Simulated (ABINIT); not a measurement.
# Cu (Copper) (Fm-3m) in ABINIT: convergence with k mesh

Aim: find how far k mesh must go before the results for Cu (Copper) settle, at LDA. This setting moves, with any that are tied to it; all else stays.

Program: ABINIT 10.8.3 (patched build). These are calculated values, not measurements. Logs are shortened: lines on timing, memory, paths and dates and some standing lists are left out, and cuts for length are marked. The log counts tension as positive stress, the text compression.

## 1. The crystal as given

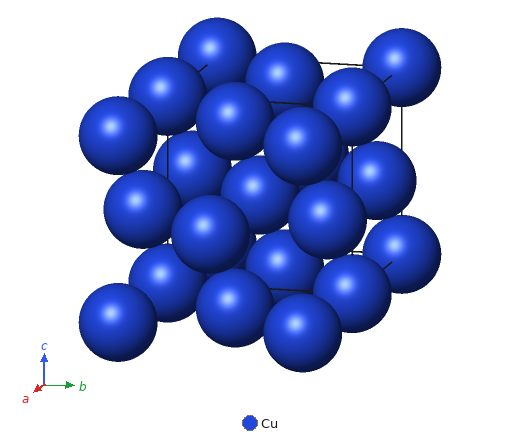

The structure, seen slightly off an axis (copper blue).

## 2. With k mesh 3 × 3 × 3

The input, run.abi:

```
# Pseudopotentials
pp_dirpath "./"
pseudos "Cu.upf"

# Structure
acell 2.556191014 2.556191014 2.556191014 Angstrom
rprim
     0.0000000000     0.7071067812     0.7071067812
     0.7071067812     0.0000000000     0.7071067812
     0.7071067812     0.7071067812     0.0000000000
ntypat 1
znucl 29
natom 1
typat 1
xred
     0.0000000000     0.0000000000     0.0000000000

# Plane-wave basis
ecut 46.0

# k points
kptopt 1
ngkpt 3 3 3
nshiftk 1
shiftk 0.0 0.0 0.0

# Exchange and correlation
ixc 7

# Bands and occupations
nband 14
occopt 3
tsmear 0.00183747

# SCF cycle
nstep 100
tolvrs 1.0e-10

# Output
iomode 3
prtwf 0
prtden 0
prteig 0
prtebands 0
enunit 2
prtvol 2
```

Potentials or basis: PseudoDojo NC SR PBE v0.5 standard.

Command:

```console
> abinit run.abi > log 2>&1
```

run.abo:

```text
.Version 10.8.3 of ABINIT
 Symmetries : space group Fm -3 m (#225); Bravais cF (face-center cubic)
================================================================================
 Values of the parameters that define the memory need of the present run
     intxc =       0    ionmov =       0      iscf =       7    lmnmax =       6
     lnmax =       6     mgfft =      30  mpssoang =       3    mqgrid =    3001
     natom =       1  nloc_mem =       1    nspden =       1   nspinor =       1
    nsppol =       1      nsym =      48    n1xccc =    2501    ntypat =       1
    occopt =       3   xclevel =       1
       mpw =        1186          nfft =       27000          nkpt =           4
================================================================================
================================================================================

--------------------------------------------------------------------------------
------------- Echo of variables that govern the present computation ------------
--------------------------------------------------------------------------------
 -outvars: echo values of preprocessed input variables --------
            acell      4.8305009420E+00  4.8305009420E+00  4.8305009420E+00 Bohr
              amu      6.35460000E+01
             ecut      4.60000000E+01 Hartree
           enunit           2
              ixc           7
         kptrlatt        3    0    0      0    3    0      0    0    3
          kptrlen      1.44915028E+01
            natom           1
            nband          14
            ngfft          30      30      30
             nkpt           4
            nstep         100
             nsym          48
           ntypat           1
           occopt           3
           prtden           0
        prtebands           0
           prteig           0
           prtvol           2
            prtwf           0
            rprim      0.0000000000E+00  7.0710678120E-01  7.0710678120E-01
                       7.0710678120E-01  0.0000000000E+00  7.0710678120E-01
                       7.0710678120E-01  7.0710678120E-01  0.0000000000E+00
          spgroup         225
           tolvrs      1.00000000E-10
           tsmear      1.83747000E-03 Hartree
            typat      1
            znucl       29.00000

================================================================================

 chkinp: Checking input parameters for consistency.

================================================================================
== DATASET  1 ==================================================================
[... 119 lines left out ...]
 length scales=  4.830500941967  4.830500941967  4.830500941967 bohr
              =  2.556191014000  2.556191014000  2.556191014000 angstroms
 Fermi (or HOMO) energy (hartree) =   0.29215   Average Vxc (hartree)=  -0.51026
 Eigenvalues (hartree) for nkpt=   4  k points:
 kpt#   1, nband= 14, wtk=  0.03704, kpt=  0.0000  0.0000  0.0000 (reduced coord)
  -3.78845   -2.21960   -2.21960   -2.21960    0.00136    0.24095    0.24095    0.24095
   0.27274    0.27274    1.18756    1.27103    1.27103    1.27103
      occupation numbers for kpt#   1
   2.00000    2.00000    2.00000    2.00000    2.00000    2.00000    2.00000    2.00000
   1.99995    1.99995    0.00000    0.00000    0.00000    0.00000
 kpt#   2, nband= 14, wtk=  0.29630, kpt=  0.3333  0.0000  0.0000 (reduced coord)
  -3.78806   -2.22261   -2.22006   -2.22006    0.12605    0.23954    0.24420    0.24420
   0.28403    0.28403    0.66432    1.15844    1.16347    1.16347
      occupation numbers for kpt#   2
   2.00000    2.00000    2.00000    2.00000    2.00000    2.00000    2.00000    2.00000
   1.97618    1.97618    0.00000    0.00000    0.00000    0.00000
 kpt#   3, nband= 14, wtk=  0.22222, kpt=  0.3333  0.3333  0.0000 (reduced coord)
  -3.78793   -2.22248   -2.22076   -2.22076    0.15368    0.20083    0.27323    0.28154
   0.28154    0.28849    0.85142    0.89416    0.89416    1.02503
      occupation numbers for kpt#   3
   2.00000    2.00000    2.00000    2.00000    2.00000    2.00000    1.99993    1.99382
   1.99382    1.76023    0.00000    0.00000    0.00000    0.00000
 kpt#   4, nband= 14, wtk=  0.44444, kpt= -0.3333  0.3333  0.0000 (reduced coord)
  -3.78780   -2.22233   -2.22232   -2.22063    0.20163    0.20879    0.23567    0.27002
   0.28658    0.46849    0.56733    0.65750    0.95570    1.08042
      occupation numbers for kpt#   4
   2.00000    2.00000    2.00000    2.00000    2.00000    2.00000    2.00000    1.99999
   1.90788    0.00000    0.00000    0.00000    0.00000    0.00000
 Fermi (or HOMO) energy (eV) =   7.94984   Average Vxc (eV)= -13.88495
 Eigenvalues (   eV  ) for nkpt=   4  k points:
 kpt#   1, nband= 14, wtk=  0.03704, kpt=  0.0000  0.0000  0.0000 (reduced coord)
-103.08891  -60.39842  -60.39842  -60.39842    0.03701    6.55649    6.55649    6.55649
   7.42173    7.42173   32.31525   34.58656   34.58656   34.58656
 kpt#   2, nband= 14, wtk=  0.29630, kpt=  0.3333  0.0000  0.0000 (reduced coord)
-103.07834  -60.48024  -60.41078  -60.41078    3.43009    6.51829    6.64508    6.64508
   7.72891    7.72891   18.07694   31.52285   31.65960   31.65960
 kpt#   3, nband= 14, wtk=  0.22222, kpt=  0.3333  0.3333  0.0000 (reduced coord)
-103.07484  -60.47665  -60.42983  -60.42983    4.18198    5.46493    7.43502    7.66101
   7.66101    7.85016   23.16829   24.33140   24.33140   27.89239
 kpt#   4, nband= 14, wtk=  0.44444, kpt= -0.3333  0.3333  0.0000 (reduced coord)
-103.07132  -60.47278  -60.47245  -60.42651    5.48665    5.68158    6.41303    7.34761
   7.79831   12.74820   15.43774   17.89147   26.00585   29.39986
 Total charge density [el/Bohr^3]
)     Maximum=    4.3796E+00  at reduced coord.    0.1000    0.9000    0.9667
)Next maximum=    4.3796E+00  at reduced coord.    0.0333    0.9000    0.9667
)     Minimum=    2.0601E-02  at reduced coord.    0.5000    0.5000    0.5000
)Next minimum=    2.0749E-02  at reduced coord.    0.5000    0.5000    0.4667
   Integrated=    1.9000E+01

--- !EnergyTerms
iteration_state     : {dtset: 1, }
comment             : Components of total free energy in Hartree
kinetic             :  8.64707951044084E+01
hartree             :  5.59958229194769E+01
xc                  : -2.29459380988749E+01
Ewald energy        : -1.21142438841200E+02
psp_core            :  5.16373919445835E+00
local_psp           : -1.59727228843127E+02
non_local_psp       : -3.31255554790606E+01
internal            : -1.89310804043919E+02
'-kT*entropy'       : -7.79890582282653E-04
total_energy        : -1.89311583934501E+02
total_energy_eV     : -5.15143063128016E+03
band_energy         : -1.82724528738410E+01
...

 Cartesian components of stress tensor (hartree/bohr^3)
  sigma(1 1)=  6.58230279E-04  sigma(3 2)=  0.00000000E+00
  sigma(2 2)=  6.58230279E-04  sigma(3 1)=  0.00000000E+00
  sigma(3 3)=  6.58230279E-04  sigma(2 1)=  0.00000000E+00

-Cartesian components of stress tensor (GPa)         [Pressure= -1.9366E+01 GPa]
- sigma(1 1)=  1.93658034E+01  sigma(3 2)=  0.00000000E+00
- sigma(2 2)=  1.93658034E+01  sigma(3 1)=  0.00000000E+00
- sigma(3 3)=  1.93658034E+01  sigma(2 1)=  0.00000000E+00

== END DATASET(S) ==============================================================
================================================================================

 -outvars: echo values of variables after computation  --------
            acell      4.8305009420E+00  4.8305009420E+00  4.8305009420E+00 Bohr
           etotal     -1.8931158393E+02
            fcart     -0.0000000000E+00 -0.0000000000E+00 -0.0000000000E+00
            rprim      0.0000000000E+00  7.0710678120E-01  7.0710678120E-01
                       7.0710678120E-01  0.0000000000E+00  7.0710678120E-01
                       7.0710678120E-01  7.0710678120E-01  0.0000000000E+00
           strten      6.5823027913E-04  6.5823027913E-04  6.5823027913E-04
                       0.0000000000E+00  0.0000000000E+00  0.0000000000E+00
 Calculation completed.
```

It took 2.1 s on 1 thread of Arm Neoverse V2, shared host; peak memory 0.05 GiB.

Results:

| Property | Result |
| --- | --- |
| Free energy | -5151.4306 eV |
| Pressure | -19.4 GPa |
| Band gap on the k mesh | none (metal or under the smearing width) |
| Valence electrons inside the program's atomic spheres | Cu 17.34 (radii [1.0584] Å) |

## 3. With k mesh 4 × 4 × 4

Changes to run.abi since step 2:

```diff
@@ -22,3 +22,3 @@
 kptopt 1
-ngkpt 3 3 3
+ngkpt 4 4 4
 nshiftk 1
```

Potentials or basis: PseudoDojo NC SR PBE v0.5 standard.

Command:

```console
> abinit run.abi > log 2>&1
```

Wall time 3.3 s (1 thread of Arm Neoverse V2, shared host); peak memory 0.07 GiB.

The run converged. Its results:

```
Free energy                                           : -5150.9086 eV
Pressure                                              : -13.4 GPa
Band gap on the k mesh                                : none (metal or under the smearing width)
Valence electrons inside the program's atomic spheres : Cu 17.34 (radii [1.0584] Å)
```

## 4. With k mesh 6 × 6 × 6

Changes to run.abi since step 3:

```diff
@@ -22,3 +22,3 @@
 kptopt 1
-ngkpt 4 4 4
+ngkpt 6 6 6
 nshiftk 1
```

Command:

```console
> abinit run.abi > log 2>&1
```

Run time: 6.1 s. Hardware: 1 thread of Arm Neoverse V2, shared host; peak memory 0.07 GiB.

Results (log left out):

```
Free energy                                           : -5151.0116 eV
Pressure                                              : -14.0 GPa
Band gap on the k mesh                                : none (metal or under the smearing width)
Valence electrons inside the program's atomic spheres : Cu 17.34 (radii [1.0584] Å)
```

## 5. With k mesh 8 × 8 × 8

Changes to run.abi since step 4:

```diff
@@ -22,3 +22,3 @@
 kptopt 1
-ngkpt 6 6 6
+ngkpt 8 8 8
 nshiftk 1
@@ -45,2 +45 @@
 enunit 2
-prtvol 2
```

Command:

```console
> abinit run.abi > log 2>&1
```

It took 9.8 s on 1 thread of Arm Neoverse V2, shared host; peak memory 0.07 GiB.

Results (log left out):

* Free energy: -5151.0406 eV
* Pressure: -14.4 GPa
* Band gap on the k mesh: none (metal or under the smearing width)
* Valence electrons inside the program's atomic spheres: Cu 17.34 (radii [1.0584] Å)

## 6. With k mesh 10 × 10 × 10

Changes to run.abi since step 5:

```diff
@@ -22,3 +22,3 @@
 kptopt 1
-ngkpt 8 8 8
+ngkpt 10 10 10
 nshiftk 1
```

Potentials or basis: PseudoDojo NC SR PBE v0.5 standard.

Command:

```console
> abinit run.abi > log 2>&1
```

Run time: 17 s. Hardware: 1 thread of Arm Neoverse V2, shared host; peak memory 0.07 GiB.

The run converged. Its results:

* Free energy: -5151.0584 eV
* Pressure: -15.2 GPa
* Band gap on the k mesh: none (metal or under the smearing width)
* Valence electrons inside the program's atomic spheres: Cu 17.34 (radii [1.0584] Å)

## 7. With k mesh 12 × 12 × 12

Changes to run.abi since step 6:

```diff
@@ -22,3 +22,3 @@
 kptopt 1
-ngkpt 10 10 10
+ngkpt 12 12 12
 nshiftk 1
```

Command:

```console
> abinit run.abi > log 2>&1
```

It took 26 s on 1 thread of Arm Neoverse V2, shared host; peak memory 0.07 GiB.

Results (log left out):

| Quantity | Value |
| --- | --- |
| Free energy | -5151.0685 eV |
| Pressure | -15.3 GPa |
| Band gap on the k mesh | none (metal or under the smearing width) |
| Valence electrons inside the program's atomic spheres | Cu 17.34 (radii [1.0584] Å) |

## 8. With k mesh 14 × 14 × 14

Changes to run.abi since step 7:

```diff
@@ -22,3 +22,3 @@
 kptopt 1
-ngkpt 12 12 12
+ngkpt 14 14 14
 nshiftk 1
```

Command:

```console
> abinit run.abi > log 2>&1
```

Run time: 38 s. Hardware: 1 thread of Arm Neoverse V2, shared host; peak memory 0.08 GiB.

The run converged. Its results:

| Item | Value |
| --- | --- |
| Free energy | -5151.0717 eV |
| Pressure | -15.2 GPa |
| Band gap on the k mesh | none (metal or under the smearing width) |
| Valence electrons inside the program's atomic spheres | Cu 17.34 (radii [1.0584] Å) |

## 9. With k mesh 16 × 16 × 16

Changes to run.abi since step 8:

```diff
@@ -22,3 +22,3 @@
 kptopt 1
-ngkpt 14 14 14
+ngkpt 16 16 16
 nshiftk 1
```

Potentials or basis: PseudoDojo NC SR PBE v0.5 standard.

Command:

```console
> abinit run.abi > log 2>&1
```

Wall time 52 s (1 thread of Arm Neoverse V2, shared host); peak memory 0.07 GiB.

The run converged. Its results:

```yaml
Free_energy: -5151.0722 eV
Pressure: -15.2 GPa
Band_gap_on_the_k_mesh: none (metal or under the smearing width)
Valence_electrons_inside_the_program's_atomic_spheres: Cu 17.34 (radii [1.0584] Å)
```

## 10. With k mesh 20 × 20 × 20

Changes to run.abi since step 9:

```diff
@@ -22,3 +22,3 @@
 kptopt 1
-ngkpt 16 16 16
+ngkpt 20 20 20
 nshiftk 1
```

Command:

```console
> abinit run.abi > log 2>&1
```

Run time: 89 s. Hardware: 1 thread of Arm Neoverse V2, shared host; peak memory 0.1 GiB.

It converged, with:

```
Free energy                                           : -5151.0726 eV
Pressure                                              : -15.2 GPa
Band gap on the k mesh                                : none (metal or under the smearing width)
Valence electrons inside the program's atomic spheres : Cu 17.34 (radii [1.0584] Å)
```

## 11. The series at a glance

```csv
k mesh,"energy less the tightest run, at zero smearing (meV/atom)",pressure (GPa),SCF cycles,CPU time (s),peak memory (GiB)
3 × 3 × 3,-348.62,-19.37,9,2,0.05
4 × 4 × 4,166.09,-13.38,10,3.3,0.07
6 × 6 × 6,63.59,-14.03,10,6,0.07
8 × 8 × 8,33.49,-14.40,9,9.8,0.07
10 × 10 × 10,15.50,-15.18,10,17,0.07
12 × 12 × 12,4.26,-15.34,10,26,0.07
14 × 14 × 14,0.95,-15.17,10,38,0.08
16 × 16 × 16,0.52,-15.15,10,52,0.07
20 × 20 × 20,0.00,-15.23,10,89,0.1
```

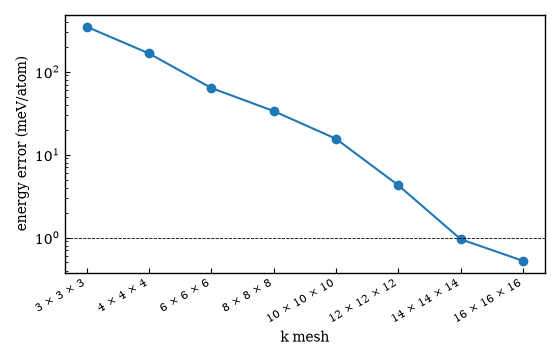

Size of the energy error against the tightest run, which is left out; errors under 0.01 meV/atom are drawn at 0.01, and the dashed line marks 1 meV/atom.

Against the tightest run, the energy stays within 1 meV/atom from 14 × 14 × 14 on; the pressure stays within 0.1 GPa from 14 × 14 × 14 on. Meshes of other sizes hit other points, so gaps and Fermi surfaces needn't settle smoothly. The tightest run that finished is the yardstick and may itself not be fully converged.

Caveats: so large a pressure means that the cell lies far from this level's equilibrium, or that cutoff or potentials fall short; the potentials were made for another functional, which shifts forces and pressure.
